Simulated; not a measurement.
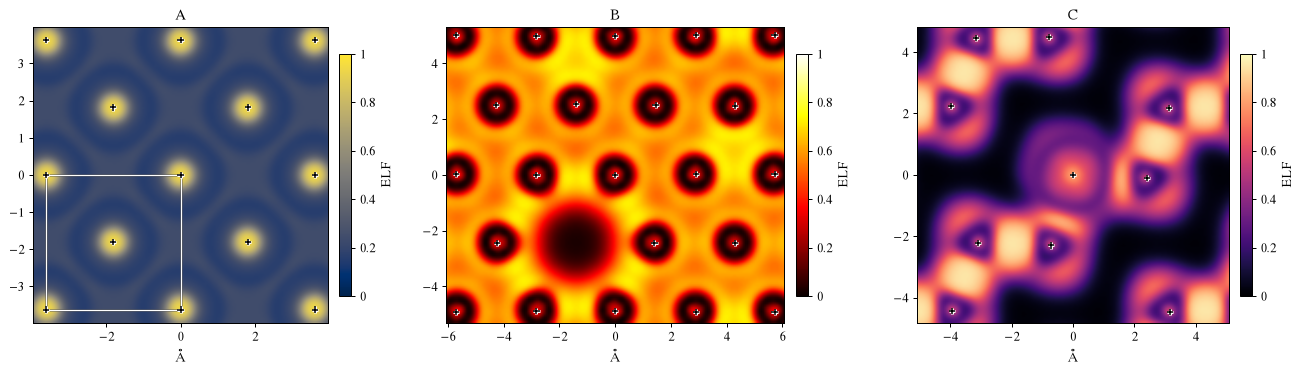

The electron localisation function of 3 systems, each on a plane through atoms (crosses mark nuclei in the plane).

Method: DFT PBE, scalar-relativistic, plane waves, PAW.

System 1: Si31Au (cell charge −1, with a compensating background) (cell with a defect), the (101̄) plane of the calculation cell. 

```yaml
crystal:
  lattice:
    - [5.47009, -5.47009, 5.47009]
    - [-5.47009, 5.47009, 5.47009]
    - [-5.47009, -5.47009, -5.47009]
  atoms:
    - { symbol: Au, position: [0.25096, 0.00010, 0.99966] }
    - { symbol: Si, position: [0.49700, 0.99611, 0.75441] }
    - { symbol: Si, position: [0.75028, 0.99928, 0.49979] }
    - { symbol: Si, position: [0.99437, 0.25647, 0.99878] }
    - { symbol: Si, position: [0.24624, 0.24858, 0.75043] }
    - { symbol: Si, position: [0.00809, 0.00240, 0.24952] }
    - { symbol: Si, position: [0.75030, 0.49930, 0.99978] }
    - { symbol: Si, position: [0.50610, 0.25405, 0.51242] }
    - { symbol: Si, position: [0.74891, 0.24460, 0.24920] }
    - { symbol: Si, position: [0.00360, 0.50716, 0.75003] }
    - { symbol: Si, position: [0.50852, 0.74436, 0.00085] }
    - { symbol: Si, position: [0.25033, 0.49929, 0.49980] }
    - { symbol: Si, position: [0.75197, 0.75025, 0.74679] }
    - { symbol: Si, position: [0.49265, 0.49154, 0.24529] }
    - { symbol: Si, position: [0.99250, 0.74250, 0.48717] }
    - { symbol: Si, position: [0.25435, 0.75390, 0.25289] }
    - { symbol: Si, position: [0.26568, 0.00962, 0.26207] }
    - { symbol: Si, position: [0.50237, 0.98838, 0.00479] }
    - { symbol: Si, position: [0.74782, 0.00050, 0.74982] }
    - { symbol: Si, position: [0.00095, 0.25058, 0.24943] }
    - { symbol: Si, position: [0.23465, 0.24687, 0.99499] }
    - { symbol: Si, position: [0.99912, 0.99821, 0.49612] }
    - { symbol: Si, position: [0.74281, 0.49144, 0.24264] }
    - { symbol: Si, position: [0.49957, 0.24891, 0.75695] }
    - { symbol: Si, position: [0.75291, 0.25177, 0.50352] }
    - { symbol: Si, position: [0.00085, 0.50717, 0.00015] }
    - { symbol: Si, position: [0.50159, 0.74679, 0.24986] }
    - { symbol: Si, position: [0.25196, 0.50030, 0.75014] }
    - { symbol: Si, position: [0.75789, 0.74956, 0.99949] }
    - { symbol: Si, position: [0.49977, 0.49844, 0.50052] }
    - { symbol: Si, position: [0.99836, 0.75196, 0.73731] }
    - { symbol: Si, position: [0.24876, 0.74801, 0.49910] }
```

System 2: Cu, the (100) plane of the conventional cell. Space group Fm-3m; a structure from a database of computed crystals, not necessarily the ambient phase; computed without spin polarisation.

```
Cu
1.0
     3.62980    0.00000    0.00000
     0.00000    3.62980    0.00000
     0.00000    0.00000    3.62980
Cu
4
Direct
  0.00000 0.00000 0.00000
  0.50000 0.50000 0.00000
  0.50000 0.00000 0.50000
  0.00000 0.50000 0.50000
```

System 3: Al (cell with a defect), the (111) plane of the calculation cell. Computed without spin polarisation.

> Match each panel to its system.

Panel A is system 2, Cu: the plane holds Cu. Cu–Cu (2.57 Å): the ELF is about 0.20 at the midpoint: no localised pair shows between them. Panel B is system 3, Al: the plane holds Al. Al–Al (2.82 Å): the ELF peaks at about 0.70 between the atoms. Panel C is system 1, Si31Au: the plane holds Au and Si. Si–Au (2.41 Å): the ELF peaks at about 0.80 in the valence shell of Si, 0.8 Å from its nucleus, and is about 0.45 at the midpoint.

Wall times: PBE cell relaxation, 1.5 s on 8 threads; PBE relaxation (2 runs, 15 to 32 atoms), 4.1 to 70 s each on 4 threads. They ran on various AMD EPYC and Intel Xeon processors. Launch command of the longest: `dft run input.yaml --threads 4 --pin off --max-ram 8192MiB --backend cpu --events-out ev --progress --plain --runs-dir out`. The times give a sense of scale, and aren't a controlled comparison. The hosts were shared, so the times are rough. The program was a development build.
